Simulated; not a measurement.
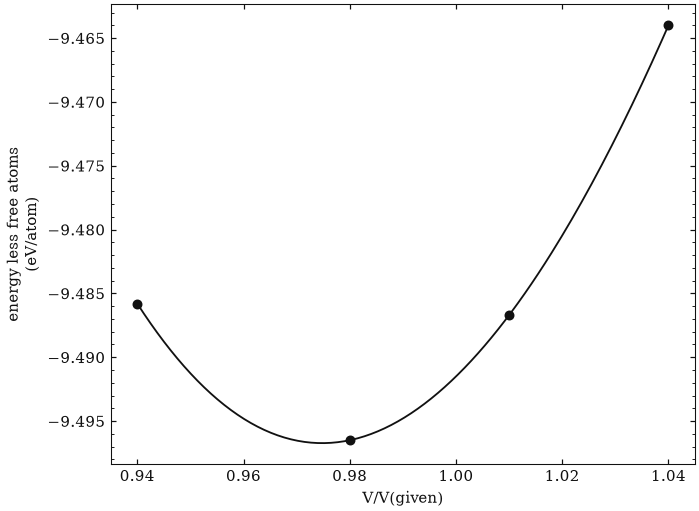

The picture above shows the energy less free atoms against V/V(given) for TiO₂, space group I4_1/amd (No. 141).

Structure:
```
Ti O
1.0
    -1.89250    1.89250    4.75700
     1.89250   -1.89250    4.75700
     1.89250    1.89250   -4.75700
Ti O
2 4
Cartesian
  0.0000 0.0000 0.0000
  0.0000 1.8925 2.3785
  0.0000 0.0000 1.9656
  0.0000 1.8925 4.3441
  0.0000 1.8925 0.4129
  0.0000 0.0000 7.5484
```

How it was computed, with an electronic-structure code: periodic Kohn-Sham DFT of a crystal at fixed atoms, scaled to the stated factor times the given cell, energy less spherical unpolarised free atoms. Level: LDA.

- method: all-electron LAPW
- relativity: scalar
- k mesh: 13×13×13
- occupations: Fermi–Dirac
- smearing width: 0.08 eV
- basis error target: 1 (meV/atom)
- nucleus: Gaussian

V(given) is 11.36 Å³/atom.

### Where does the curve of the energy less free atoms have its lowest point?

The lowest computed point is at V/V(given) 0.98 (−9.4965 eV/atom), and no other minimum shows among the points.

Keep in mind: shape and atomic fractions are frozen while scaling, which makes layered, chain and framework solids too stiff.

Run times: 4 timed runs behind this (inputs of 6 atoms) needed 72 to 81 s of wall time each, on 2 threads of Intel Xeon 6975P-C (Granite Rapids). Launch command: `dft run input.yaml --threads 2 --pin off --max-ram 8192MiB --backend cpu --events-out ev --progress --plain --runs-dir out`. The hosts were shared, and the program was a development build.
